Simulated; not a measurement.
A periodic structure is given below.

```
Ba Sn
1.0
     4.65200    0.00000    0.00000
    -2.32600    4.02875    0.00000
     0.00000    0.00000    5.49054
Ba Sn
1 2
Direct
  0.00000 0.00000 0.00000
  0.66667 0.33333 0.39694
  0.33333 0.66667 0.60306
```

Describe what this structure looks like.

Chemical formula BaSn2. The lattice is primitive hexagonal and the space group P-3m1 (No. 164). One cell contains 1 Ba, 2 Sn, 3 atoms in all. Ba is coordinated by six Sn in a distorted octahedral arrangement at 3.46 Å. Sn sits among three Ba and three Sn in a distorted octahedral arrangement (3.46 Å to Ba, 2.91 Å to Sn). With all bonds counted the structure is a three-dimensional framework. Leaving out the bonds to Ba, what remains is Sn layers parallel to (001).

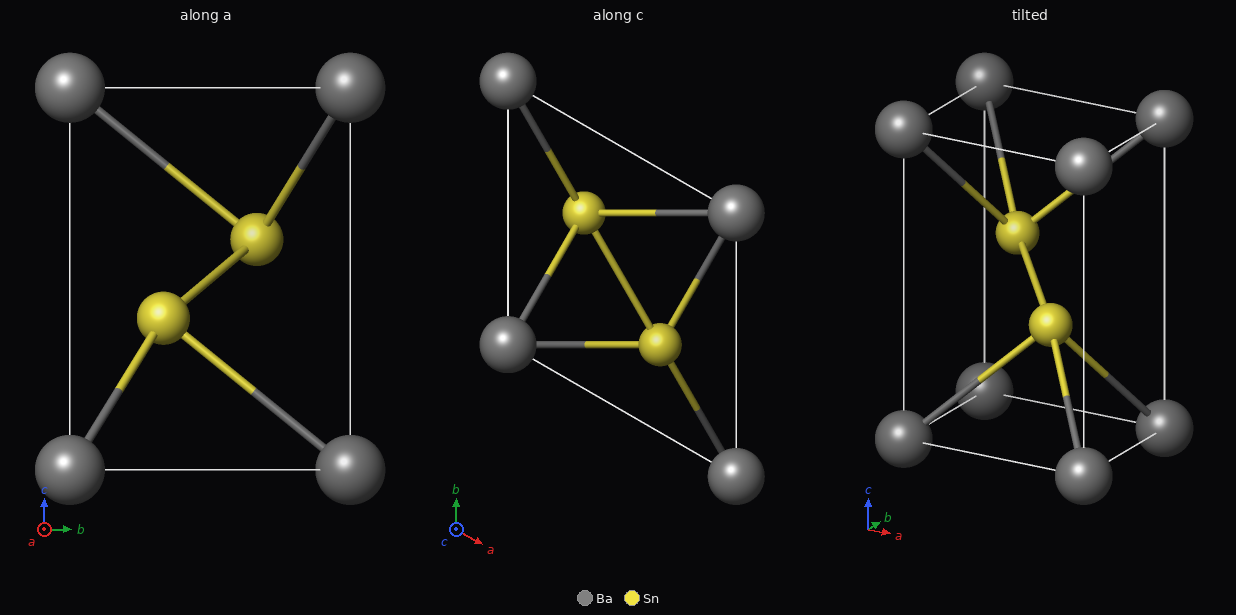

Ball-and-stick drawing of the structure, looking along the a axis, along the c axis and slightly off an axis. Thin lines show the conventional unit cell, with boundary atoms drawn in all their periodic places.

The structure comes from a measured structure from the Crystallography Open Database. The cell was then strained or its atoms displaced on purpose. It was run through an electronic-structure code as a DFT input.

The run behind this (3 atoms in its input) took 68 s of wall time on one thread of Arm Neoverse V2, with a peak memory of 0.55 GiB. Command: `dft run input.yaml --threads 1 --pin off --max-ram 4096MiB --backend cpu --events-out ev --progress --plain --runs-dir out`. The host was shared, and the program was a development build.
